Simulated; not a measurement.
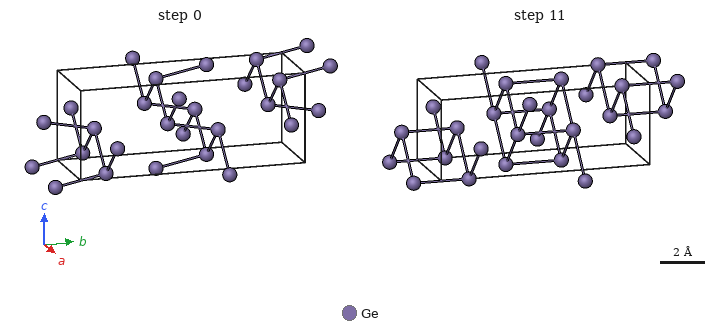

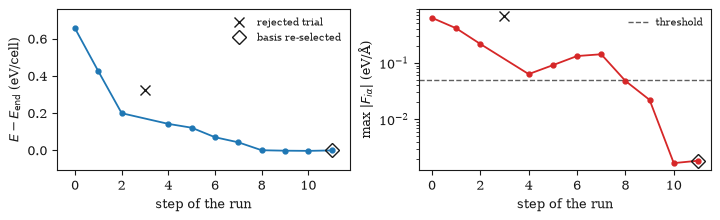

First and last geometry of a relaxation of crystalline Ge (a generated structure, set up in Cmce) (coarse preliminary run), with the history of the run. The picture is a ball-and-stick view of the conventional cell (2 times the calculation's cell), seen slightly off an axis. Lengths and directions refer to the drawn axes.

Case: As → Ge on all its sites, cell and atoms relaxed.

Level of theory: DFT PBE+D3(BJ), scalar-relativistic, plane waves, PAW.

Input
```yaml
crystal:
  lattice:
    - [1.8784281405, -5.4448174679, 0.0]
    - [1.8784281405, 5.4448174679, 0.0]
    - [0.0, 0.0, 4.3228343831]
  atoms:
    - { symbol: Ge, position: [0.1126485215, 0.8873514785, 0.9444358992] }
    - { symbol: Ge, position: [0.6126485215, 0.3873514785, 0.5555641008] }
    - { symbol: Ge, position: [0.8873514785, 0.1126485215, 0.0555641008] }
    - { symbol: Ge, position: [0.3873514785, 0.6126485215, 0.4444358992] }
basis:
  ecutwfc: 420
kpoints:
  mp_grid: { grid: [6, 6, 6] }
hamiltonian:
  xc: pbe
  dispersion: d3bj
scf:
  occupations: { method: gaussian, width: 0.1 }
output:
  forces: true
  stress: true
  eigenvalues: true
relax:
  adjacent_minimum: "off"
  f_tol: 0.05
  max_steps: 60
  cell: { stress_tol: 0.5 }
```

Launched with:
```bash
dft run input.yaml --threads 1 --pin off --max-ram 2560MiB --backend cpu --events-out ev --progress --plain --runs-dir out
```

### What do the curves and the structures tell?

It converged. Over 9 accepted moves (11 points after the start) the energy falls by 0.657 eV per cell of the calculation. The largest force component goes from 0.63 to 0.0019 eV/Å. Pressure: 2.82 GPa at the start and −0.08 GPa at the end. The line search rejected the trial step at point 3 of the run, counted from 0. The SCF was repeated once at an unchanged geometry on a basis and grid sized afresh for the cell, which shifted the energy by 2.3 meV per cell of the calculation at most. The largest moves relative to the cell, 0.30 Å, are those of Ge1, Ge2, Ge3 and Ge4. Ge2 goes along [0 −1 −3]. The drawn cell changes as follows: a 3.757 → 3.866 Å (+2.9 %), b 10.890 → 10.113 Å (−7.1 %), c 4.323 → 3.901 Å (−9.8 %); the volume changes by −13.8 %. Near-neighbour distances that change, for instance: Ge1–Ge2 3.242 → 2.746 Å, Ge1–Ge2 (another image) 2.521 → 2.746 Å, Ge1–Ge3 2.500 → 2.693 Å. Among the angles between lasting bonds that change: Ge2–Ge1–Ge3 97.4° → 90.0°, Ge2–Ge1–Ge2 96.3° → 89.5°. The space group (tolerance 0.01 Å) goes from Cmce (No. 64) to Fmmm (No. 69). Cost: 76 s on 1 thread of Intel(R) Xeon(R) Platinum 8488C (Sapphire Rapids) (shared host), peak memory 0.47 GiB.

```
step  E − E(0), meV/atom  largest force component, eV/Å  pressure, GPa  volume, Å³/atom                      note
   0                0.00                         0.6301           2.82           22.106                          
   1              -57.71                         0.4114           1.33           21.541                          
   2             -114.13                         0.2170          -2.08           20.694                          
   3              -83.52                         0.6756           5.39           18.950                  rejected
   4             -128.50                         0.0635          -0.84           20.122                          
   5             -133.66                         0.0914           0.29           19.709                          
   6             -146.44                         0.1326          -0.51           19.604                          
   7             -153.31                         0.1426           1.06           18.923                          
   8             -163.96                         0.0481          -0.08           19.107                          
   9             -164.56                         0.0222           0.18           19.010                          
  10             -164.80                         0.0017          -0.08           19.061                          
  11             -164.23                         0.0019          -0.08           19.061  same geometry, new basis
```
